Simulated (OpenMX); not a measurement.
# Energy of TaP along an even scaling of the cell

System: TaP (I4₁md, 4 atoms in the cell).
Method: Kohn-Sham DFT of a periodic cell, PBE, OpenMX 2013 PBE set, no spin polarisation (OpenMX 3.8.5).

The 7 runs differ only in the geometry, by an even scaling of the cell at fixed fractional positions. The structure derives from a Materials Project entry.

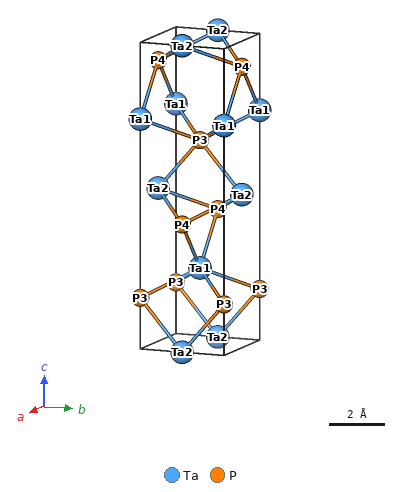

Figure 1. The structure of run 4 (ball-and-stick view of the cell 2 times as large as that of the calculation, set on its symmetry axes, seen slightly off an axis; atoms are numbered from 1 in the order of the input). An atom can appear more than once, as a periodic image.

### Input of run 4
```
System.CurrrentDirectory             ./
System.Name                          TaP
DATA.PATH                            ./DFT_DATA13
level.of.stdout                      1
level.of.fileout                     0
Species.Number                       2
<Definition.of.Atomic.Species
  Ta  Ta7.0-s3p2d2           Ta_PBE13
  P   P7.0-s2p2d1            P_PBE13
Definition.of.Atomic.Species>

Atoms.Number                         4
Atoms.SpeciesAndCoordinates.Unit     FRAC
<Atoms.SpeciesAndCoordinates
    1  Ta    0.7495844200    0.7495844200    0.0000000000   6.500  6.500
    2  Ta    0.4995844200    0.9995844200    0.5000000000   6.500  6.500
    3  P     0.1664175700    0.1664175700    0.0000000000   2.500  2.500
    4  P     0.9164175700    0.4164175700    0.5000000000   2.500  2.500
Atoms.SpeciesAndCoordinates>

Atoms.UnitVectors.Unit               Ang
<Atoms.UnitVectors
    -1.6624996000    1.6624996000    5.7006965200
     1.6624996000   -1.6624996000    5.7006965200
     1.6624996000    1.6624996000   -5.7006965200
Atoms.UnitVectors>

scf.XcType                           GGA-PBE
scf.SpinPolarization                 off
scf.ElectronicTemperature            580.226
scf.energycutoff                     400.0
scf.maxIter                          100
scf.EigenvalueSolver                 band
scf.Kgrid                            11 11 11
scf.Mixing.Type                      rmm-diisk
scf.Init.Mixing.Weight               0.05
scf.Min.Mixing.Weight                0.001
scf.Max.Mixing.Weight                0.3
scf.Mixing.History                   25
scf.Mixing.StartPulay                8
scf.criterion                        1.0e-8
scf.stress.tensor                    on
MD.Type                              nomd
Band.dispersion                      on
Band.Nkpath                          11
<Band.kpath
   14   0.000000  0.000000  0.000000   -0.500000  0.500000  0.000000  G X
    4  -0.500000  0.500000  0.000000   -0.500000  0.500000 -0.042524  X Y
    9  -0.500000  0.500000 -0.042524   -0.271262  0.271262 -0.271262  Y S
   11  -0.271262  0.271262 -0.271262    0.000000  0.000000  0.000000  S G
    6   0.000000  0.000000  0.000000    0.500000  0.500000 -0.500000  G Z
    9   0.500000  0.500000 -0.500000    0.271262  0.728738 -0.728738  Z S1
    4   0.271262  0.728738 -0.728738    0.000000  0.500000 -0.500000  S1 N
   10   0.000000  0.500000 -0.500000   -0.250000  0.750000 -0.250000  N P
    4  -0.250000  0.750000 -0.250000    0.042524  0.957476 -0.500000  P Y1
   13   0.042524  0.957476 -0.500000    0.500000  0.500000 -0.500000  Y1 Z
    4  -0.500000  0.500000  0.000000   -0.250000  0.750000 -0.250000  X P
Band.kpath>
```

Command:
```bash
openmx TaP.dat -nt 1 > TaP.std
```

Lattice vectors (Å) and fractional positions of run 4:
```
  -1.662500    1.662500    5.700697
   1.662500   -1.662500    5.700697
   1.662500    1.662500   -5.700697
Ta  0.749584  0.749584  0.000000
Ta  0.499584  0.999584  0.500000
P   0.166418  0.166418  0.000000
P   0.916418  0.416418  0.500000
```

Run 6 has the same physical settings and fractional positions; its lattice vectors (Å) are:
```
  -1.684377    1.684377    5.775714
   1.684377   -1.684377    5.775714
   1.684377    1.684377   -5.775714
```

### Results, with one run withheld

```tsv
run	volume per atom (Å³)	free energy per atom, from the lowest run given (meV)
1	14.811	91.53
2	15.126	53.59
3	15.441	26.38
4	15.756	8.81
5	16.071	0.00
6	16.386	?
7	16.702	5.21
```

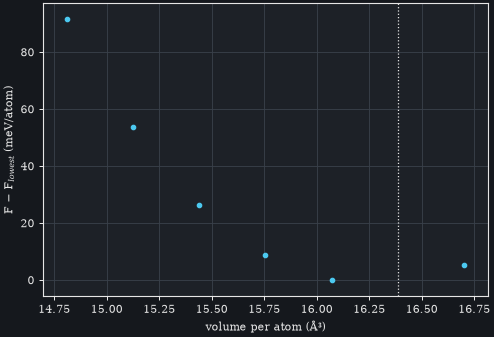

Figure 2. Free energy per atom of the runs given; the dotted line marks run 6.

Fit the runs given and predict run 6.

A cubic polynomial in V^(−2/3) (the Birch–Murnaghan form), fitted to the 6 runs given, misses them by at most 0.01 meV per atom. With x = V^(−2/3) − 0.15996 Å⁻², it reads F = 14.7 + 7712.1 x + 9.2224e+05 x² + 7.7593e+05 x³ (meV per atom). At run 6 it gives −0.97 meV per atom, and the run itself gives −0.92. The fit has its minimum at 16.268 Å³ per atom, where V d²F/dV² gives 194 GPa. Cell shape and fractional positions are held, so this is the stiffness under even scaling; the relaxed bulk modulus wasn't computed.

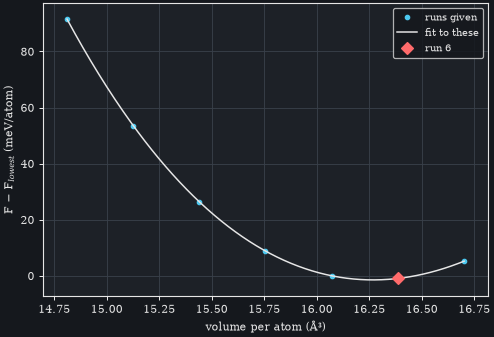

Figure 3. The fit and the withheld run.

### Some lines of the output (run 6)
```
[...]
  Cell_Volume =    442.324360829344 (Bohr^3)
        Total energy (Hartree) at MD = 1
   kloop=0
   kloop=1
   kloop=665
```

Notes: Spin–orbit coupling is left out, which matters for Ta. With a small basis of atomic orbitals these values can differ much from converged plane-wave results.

Wall time of the runs with 4 atoms in the input: PBE single point (6 runs), 3.1 to 3.7 min each; PBE band structure, 3.6 min. They ran on one thread of Arm Neoverse V1. Each time covers all that its run computed. The hosts were shared with other jobs, which can slow a run.
